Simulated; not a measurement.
## Geometry relaxation, with input and output: Cu (part 1 of 2)

The run: geometry relaxation of Cu (I4/mmm, 1 atom in the cell). Method and program: DFT PBE, scalar-relativistic, plane waves, PAW, no spin polarisation.

The structure derives from a Materials Project entry.

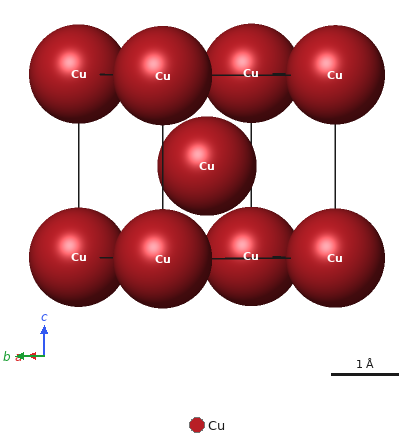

**Figure 1.** The structure as given in the input (spheres-only view of the cell 2 times as large as that of the calculation, set on its symmetry axes, seen at an oblique angle).

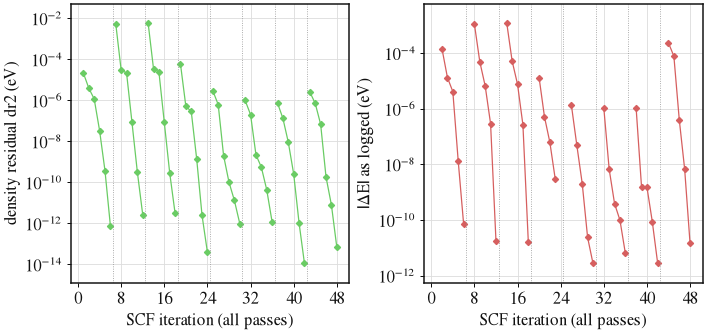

**Figure 2.** Convergence of the self-consistent field: density residual dr2 and size of the energy change against the SCF iteration. The dotted lines part the SCF passes of the relaxation: geometry steps, rejected trials and re-solves on a re-selected basis. The 8 passes take 6 iterations each, 48 in all.

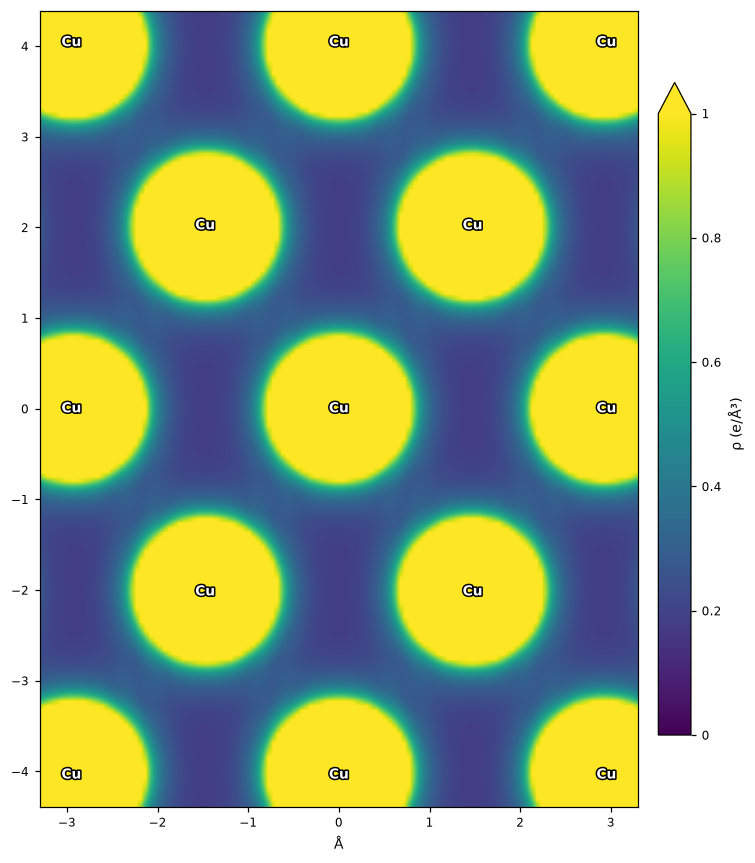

**Figure 3.** Valence charge density (pseudo) on the (101) plane of the conventional cell. Cu–Cu (2.50 Å): ρ is about 0.28 e/Å³ halfway. Away from the nuclei the density in this plane falls to 0.18 e/Å³ at its lowest. The plotted fields are those of the smooth pseudo-waves, so they aren't physical inside the PAW spheres.

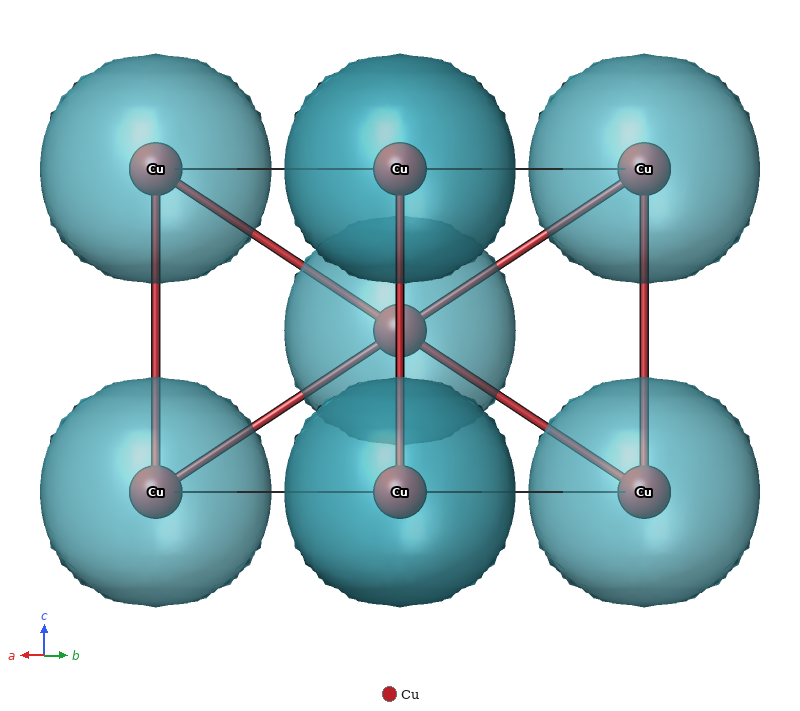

**Figure 4.** Isosurface of the valence pseudo-density at 0.4 e/Å³ (cyan), seen along [110]. Sticks mark near contacts. The outline is the cell set on symmetry axes. At this value the density breaks into separate islands; it holds about 90 % of the electrons treated as valence (semicore included). It is pinched off along the Cu–Cu (2.50 Å) and Cu–Cu (2.76 Å) contacts. On the grid the lowest density along these lines, outside the cores, is 0.28 e/Å³ (Cu–Cu, 2.50 Å) and 0.22 e/Å³ (Cu–Cu, 2.76 Å).

These pictures come from the run below.

### The input
```yaml
crystal:
  lattice:
    - [-1.44279332, 1.44279332, 1.37608145]
    - [1.44279332, -1.44279332, 1.37608145]
    - [1.44279332, 1.44279332, -1.37608145]
  atoms:
    - { symbol: Cu, position: [0.0, 0.0, 0.0] }
basis:
  ecutwfc: 420
kpoints:
  mp_grid: { grid: [20, 20, 20] }
hamiltonian:
  xc: pbe
scf:
  occupations: { method: gaussian, width: 0.1 }
output:
  forces: true
  stress: true
  eigenvalues: true
  write_density: true
  write_potential: true
  elf: true
  volumetric_format: npy
relax:
  adjacent_minimum: "off"
  f_tol: 0.005
  max_steps: 80
  cell: { stress_tol: 0.05 }
```

Launch command:
```bash
dft run input.yaml --threads 1 --pin off --max-ram 2560MiB --backend cpu --events-out ev --progress --plain --runs-dir out
```

### Output
```
Engine: dft, x86_64-unknown-linux-gnu
Pseudopotentials: kind: paw
Pseudopotential: Cu, paw, valence charge 19, recommended cutoff 420 eV (normal), Cu.paw
Functional definition: PBE
  parameter kappa = 0.804
  parameter beta = 0.06672455060314922
  exchange = pbe_x(kappa = kappa, mu = beta*pi^2/3)
  correlation = pbe_c(beta = beta)
Crystal: 1 atoms, lattice volume = 11.458 Å³
Basis set: ecut = 420 eV, 225 PW (Γ), exchange–correlation on 36×36×36 points (8 copies of the dense FFT grid, shifted against one another)
Bands: 14, of which v1, the nominal top of the filled ones, is band 10 counted from 1 (9 counted from 0)
Symmetry: 16 space group operations
Space group: I4/mmm (ITA 139), of the structure as read, at distance tolerance 2.3e-5 Å
k-points: 641 of 8000
Non-local potential: Cu, projectors of the file, l = 0: 3, l = 1: 2, l = 2: 3, l = 3: 1
PAW form: soft (Blöchl's): semilocal exchange-correlation on the pseudo side does not see the compensation charge
PAW one-centre angular grid: Cu, 590 points (default); XC on 64 Gauss nodes
Initial density: superposition of atomic densities (neutral atoms: chi_scale 0, normalization atom), corrected by the library's trained network
Initial wavefunctions: pseudopotential atomic-orbital guess
Functional: x = pbe(κ = 0.804, μ = 0.2195149727645171), c = pbe(β = 0.06672455060314922)
SCF iter   1: F=—  HF=-6625.125161 eV  |F-HF|=—  |Δ(HF+E_count)|=         —  Δρ=9.49e-4  dr2=2.10e-5  ethr=1.77e-3  ⟨swp⟩=5.4  Hψ=44990  notcnv=0
preconditioner: auto → none  [metal: Δε(μ)=0.009 eV  Ē_g=17.583 eV  σ=0.100 eV  W_gap=0.05  n_scr=0 (ndim 8)  ℏωp=36.4 eV  f_vac=0.000  D(μ)=0.44/eV (n_scr^D=0)]
SCF iter   2: F=—  HF=-6625.125300 eV  |F-HF|=—  |Δ(HF+E_count)|=   1.40e-4  Δρ=4.29e-4  dr2=3.90e-6  ethr=1.10e-7  ⟨swp⟩=3.0  Hψ=22456  notcnv=0
SCF iter   3: F=—  HF=-6625.125314 eV  |F-HF|=—  |Δ(HF+E_count)|=   1.32e-5  Δρ=2.29e-4  dr2=1.16e-6  ethr=2.05e-8  ⟨swp⟩=2.0  Hψ=12222  notcnv=0
iter 4 did not close the SCF: its close was put off for the readings that it lacked (scf_convergence_deferred on its scf_iter line)
SCF iter   4: F=-6625.125318 eV  HF=-6625.125318 eV  |F-HF|=4.51e-9  |Δ(HF+E_count)|=   4.12e-6  Δρ=2.49e-5  dr2=3.33e-8  ethr=6.11e-9  ⟨swp⟩=2.0  Hψ=11926  notcnv=0
iter 5 did not close the SCF: its close was put off for the readings that it lacked (scf_convergence_deferred on its scf_iter line)
SCF iter   5: F=-6625.125318 eV  HF=-6625.125318 eV  |F-HF|=5.01e-10  |Δ(HF+E_count)|=   1.31e-8  Δρ=2.93e-6  dr2=3.69e-10  ethr=1.75e-10  ⟨swp⟩=2.2  Hψ=12091  notcnv=0
SCF iter   6: F=-6625.125318 eV  HF=-6625.125318 eV  |F-HF|=1.82e-12  |Δ(HF+E_count)|=  7.28e-11  Δρ=1.80e-7  dr2=7.78e-13  ethr=1.94e-12  ⟨swp⟩=4.9  Hψ=46438  notcnv=0
SCF 1 converged in 6 iterations: F = -6625.125318 eV  dr2 = 7.78e-13
  greatest PAW one-centre occupation: 1.000 electrons in one spin orbital (limit 2), on the Cu atom at site 0 (counted from 0), in its partial waves of l = 0
relax step   1: F+E_penalty+E_count = -6625.12531771 eV  Δ(F+E_penalty+E_count) = +0.000e0 eV  max|allowed force component| = 0.000e0 eV/Å  Δτ_max = 0.0000 Å  P = +7.291 GPa  Ω = 11.458 Å³  (6 SCF iters, accepted)
Crystal: 1 atoms, lattice volume = 11.715 Å³
Initial density: handed on by an earlier stage of this run
Initial wavefunctions: those handed on with the density
iter 1 solved again at ethr=2.79e-5 eV; its pass at ethr=3.10e-3 eV (dr2=5.29e-3 eV) is discarded
SCF iter   1: F=—  HF=-6625.135023 eV  |F-HF|=—  |Δ(HF+E_count)|=         —  Δρ=8.41e-3  dr2=5.33e-3  ethr=2.79e-5  ⟨swp⟩=1.0  Hψ=58228  notcnv=0
preconditioner: auto → none  [metal: Δε(μ)=0.007 eV  Ē_g=17.386 eV  σ=0.100 eV  W_gap=0.04  n_scr=0 (ndim 8)  ℏωp=36.0 eV  f_vac=0.000  D(μ)=0.46/eV (n_scr^D=0)]
SCF iter   2: F=—  HF=-6625.133912 eV  |F-HF|=—  |Δ(HF+E_count)|=   1.11e-3  Δρ=6.72e-4  dr2=2.95e-5  ethr=2.79e-5  ⟨swp⟩=2.2  Hψ=12390  notcnv=0
SCF iter   3: F=—  HF=-6625.133863 eV  |F-HF|=—  |Δ(HF+E_count)|=   4.91e-5  Δρ=4.66e-4  dr2=2.17e-5  ethr=1.55e-7  ⟨swp⟩=2.0  Hψ=14552  notcnv=0
SCF iter   4: F=—  HF=-6625.133856 eV  |F-HF|=—  |Δ(HF+E_count)|=   6.62e-6  Δρ=5.39e-5  dr2=8.72e-8  ethr=1.14e-7  ⟨swp⟩=2.3  Hψ=12613  notcnv=0
iter 5 did not close the SCF: its close was put off for the readings that it lacked (scf_convergence_deferred on its scf_iter line)
SCF iter   5: F=-6625.133857 eV  HF=-6625.133857 eV  |F-HF|=2.73e-10  |Δ(HF+E_count)|=   2.92e-7  Δρ=1.93e-6  dr2=3.24e-10  ethr=4.59e-10  ⟨swp⟩=2.0  Hψ=15082  notcnv=0
SCF iter   6: F=-6625.133857 eV  HF=-6625.133857 eV  |F-HF|=2.73e-12  |Δ(HF+E_count)|=  1.82e-11  Δρ=1.99e-7  dr2=2.65e-12  ethr=1.71e-12  ⟨swp⟩=4.0  Hψ=39830  notcnv=0
SCF 2 converged in 6 iterations: F = -6625.133857 eV  dr2 = 2.65e-12
relax step   2: F+E_penalty+E_count = -6625.13385671 eV  Δ(F+E_penalty+E_count) = -8.539e-3 eV  max|allowed force component| = 0.000e0 eV/Å  Δτ_max = 0.0000 Å  P = +3.648 GPa  Ω = 11.715 Å³  energy of the carried Pulay correction = -2.183e-4 eV  (6 SCF iters, accepted)
Crystal: 1 atoms, lattice volume = 11.986 Å³
iter 1 solved again at ethr=3.07e-5 eV; its pass at ethr=3.10e-3 eV (dr2=5.84e-3 eV) is discarded
SCF iter   1: F=—  HF=-6625.138268 eV  |F-HF|=—  |Δ(HF+E_count)|=         —  Δρ=8.73e-3  dr2=5.89e-3  ethr=3.07e-5  ⟨swp⟩=1.0  Hψ=58322  notcnv=0
preconditioner: auto → none  [metal: Δε(μ)=0.006 eV  Ē_g=17.122 eV  σ=0.100 eV  W_gap=0.03  n_scr=0 (ndim 8)  ℏωp=35.6 eV  f_vac=0.000  D(μ)=0.47/eV (n_scr^D=0)]
SCF iter   2: F=—  HF=-6625.137055 eV  |F-HF|=—  |Δ(HF+E_count)|=   1.21e-3  Δρ=6.93e-4  dr2=3.48e-5  ethr=3.07e-5  ⟨swp⟩=2.1  Hψ=12341  notcnv=0
SCF iter   3: F=—  HF=-6625.137003 eV  |F-HF|=—  |Δ(HF+E_count)|=   5.19e-5  Δρ=4.90e-4  dr2=2.45e-5  ethr=1.83e-7  ⟨swp⟩=2.0  Hψ=14542  notcnv=0
SCF iter   4: F=—  HF=-6625.136996 eV  |F-HF|=—  |Δ(HF+E_count)|=   7.61e-6  Δρ=5.22e-5  dr2=8.41e-8  ethr=1.29e-7  ⟨swp⟩=2.2  Hψ=12561  notcnv=0
iter 5 did not close the SCF: its close was put off for the readings that it lacked (scf_convergence_deferred on its scf_iter line)
SCF iter   5: F=-6625.136996 eV  HF=-6625.136996 eV  |F-HF|=3.05e-10  |Δ(HF+E_count)|=   2.63e-7  Δρ=2.32e-6  dr2=2.95e-10  ethr=4.43e-10  ⟨swp⟩=2.0  Hψ=15083  notcnv=0
SCF iter   6: F=-6625.136996 eV  HF=-6625.136996 eV  |F-HF|=4.55e-12  |Δ(HF+E_count)|=  1.64e-11  Δρ=2.99e-7  dr2=3.15e-12  ethr=1.55e-12  ⟨swp⟩=4.2  Hψ=41877  notcnv=0
SCF 3 converged in 6 iterations: F = -6625.136996 eV  dr2 = 3.15e-12
relax step   3: F+E_penalty+E_count = -6625.13699591 eV  Δ(F+E_penalty+E_count) = -3.139e-3 eV  max|allowed force component| = 0.000e0 eV/Å  Δτ_max = 0.0000 Å  P = +0.286 GPa  Ω = 11.986 Å³  energy of the carried Pulay correction = -4.442e-4 eV  (6 SCF iters, accepted)
Crystal: 1 atoms, lattice volume = 12.014 Å³
iter 1 solved again at ethr=3.32e-7 eV; its pass at ethr=3.10e-3 eV (dr2=6.31e-5 eV) is discarded
SCF iter   1: F=—  HF=-6625.137057 eV  |F-HF|=—  |Δ(HF+E_count)|=         —  Δρ=8.81e-4  dr2=5.96e-5  ethr=3.32e-7  ⟨swp⟩=2.0  Hψ=57173  notcnv=0
preconditioner: auto → none  [metal: Δε(μ)=0.003 eV  Ē_g=17.038 eV  σ=0.100 eV  W_gap=0.02  n_scr=0 (ndim 8)  ℏωp=35.5 eV  f_vac=0.000  D(μ)=0.45/eV (n_scr^D=0)]
SCF iter   2: F=—  HF=-6625.137044 eV  |F-HF|=—  |Δ(HF+E_count)|=   1.32e-5  Δρ=9.09e-5  dr2=5.09e-7  ethr=3.14e-7  ⟨swp⟩=2.3  Hψ=12428  notcnv=0
SCF iter   3: F=—  HF=-6625.137043 eV  |F-HF|=—  |Δ(HF+E_count)|=   5.10e-7  Δρ=5.66e-5  dr2=2.87e-7  ethr=2.68e-9  ⟨swp⟩=2.0  Hψ=14451  notcnv=0
iter 4 did not close the SCF: its close was put off for the readings that it lacked (scf_convergence_deferred on its scf_iter line)
SCF iter   4: F=-6625.137043 eV  HF=-6625.137043 eV  |F-HF|=2.38e-9  |Δ(HF+E_count)|=   6.15e-8  Δρ=6.27e-6  dr2=1.45e-9  ethr=1.51e-9  ⟨swp⟩=2.3  Hψ=12493  notcnv=0
iter 5 did not close the SCF: its close was put off for the readings that it lacked (scf_convergence_deferred on its scf_iter line)
SCF iter   5: F=-6625.137043 eV  HF=-6625.137043 eV  |F-HF|=1.82e-12  |Δ(HF+E_count)|=   2.93e-9  Δρ=2.22e-7  dr2=2.49e-12  ethr=7.65e-12  ⟨swp⟩=2.0  Hψ=15007  notcnv=0
SCF iter   6: F=-6625.137043 eV  HF=-6625.137043 eV  |F-HF|=9.09e-13  |Δ(HF+E_count)|=    0.00e0  Δρ=3.38e-8  dr2=3.91e-14  ethr=1.00e-12  ⟨swp⟩=3.9  Hψ=35756  notcnv=0
SCF 4 converged in 6 iterations: F = -6625.137043 eV  dr2 = 3.91e-14
relax step   4: F+E_penalty+E_count = -6625.13704317 eV  Δ(F+E_penalty+E_count) = -4.726e-5 eV  max|allowed force component| = 0.000e0 eV/Å  Δτ_max = 0.0000 Å  P = -0.024 GPa  Ω = 12.014 Å³  energy of the carried Pulay correction = -4.672e-4 eV  (6 SCF iters, accepted)
Crystal: 1 atoms, lattice volume = 12.013 Å³
iter 1 solved again at ethr=4.67e-8 eV; its pass at ethr=3.10e-3 eV (dr2=8.87e-6 eV) is discarded
```

Time and hardware: a run of the PBE cell relaxation behind this took 54 s of wall time on one thread of Arm Neoverse V2, with a peak memory of 0.4 GiB. The host was shared, and the program was a development build.
